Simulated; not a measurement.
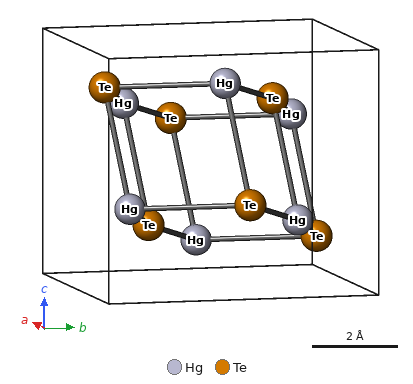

Drawn in the ball-and-stick manner and seen from a general direction. Atoms at the boundary of the conventional unit cell (the box) are drawn once for each face, edge or corner they touch.

The lattice constants are a = 6.05 Å, b = 6.61 Å, c = 5.85 Å, α = 90.00°, β = 90.00°, γ = 90.00°.

**Count the atoms and give the formula.**

HgTe. The cell holds 4 Hg, 4 Te, counting shared atoms by their share.

**Which Bravais lattice does it have?**

Base-centred orthorhombic.

**Give the space group.**

Cmcm (No. 63), with Hg on 4c and Te on 4c.

**What kind of network do the bonds form?**

The bonds build a three-dimensional framework.

Starting structure: a structure listed in the Materials Project. The cell was then strained or its atoms displaced on purpose. A calculation with the program used it as input.

Time and hardware: the r2SCAN single point behind this (4 atoms in its input) took 2.8 min on one thread of Intel Xeon at 2.7 GHz, with a peak memory of 1.2 GiB. The host was shared, and the program was a development build.
